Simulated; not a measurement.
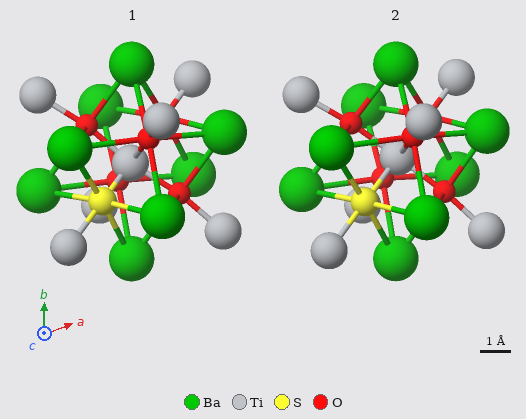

Two geometries of a defect cell of composition Ba₆Ti₆SO₁₇, drawn at one scale. One is the start of a relaxation, the other its converged end. Style: ball-and-stick. Shown: the atoms within 4.2 Å of the atom that moves most (axes of the cell of the calculation (origin shifted)), along the c axis.

Level of theory: DFT PBEsol, scalar-relativistic, plane waves, PAW. Set-up: plane-wave cutoff 420 eV; k-point mesh 2 × 2 × 2; occupations gaussian; smearing width 0.02 eV; mesh shifted by (0.5, 0.5, 0.5); no spin polarisation; atoms relaxed in a fixed cell; force threshold 0.03 eV/Å; at most 40 steps.

> Which geometry has the lower energy?

Structure 2 is the relaxed one. Over 6 accepted moves (7 points after the start) the energy falls by 2.290 eV per cell of the calculation. Largest force component: 8.8 eV/Å at the start, 0.0072 eV/Å at the end. 1 step only repeated the SCF at the same geometry. The atom that moves furthest is a Ti atom (0.32 Å roughly along [1 1 −1]). Largest moves by element: Ti 0.32 Å, O 0.14 Å, Ba 0.07 Å, S 0.05 Å. The cell stays as it was. Among the contacts that change: S–Ti 1.866 → 2.233 Å, Ba–Ti 3.450 → 3.732 Å, O–Ti 2.147 → 1.869 Å, Ba–Ti 3.450 → 3.274 Å. Among the angles between lasting bonds that change: O–Ti–O 89.8° → 98.1°, S–Ti–O 89.8° → 82.4°, S–Ti–O 93.1° → 86.8°.

Limits of the set-up: the periodic images lie only 6.9 Å apart, so the values are limited by the cell's size.

Time and hardware: the PBEsol relaxation behind this (30 atoms in its input) needed 32 s of wall time on 8 threads of Arm Neoverse V2, with a peak memory of 1.2 GiB. Launch command: `dft run input.yaml --threads 8 --pin off --max-ram 16384MiB --backend cpu --events-out ev --progress --plain --runs-dir out`. The host was shared with other jobs. The program was a development build.
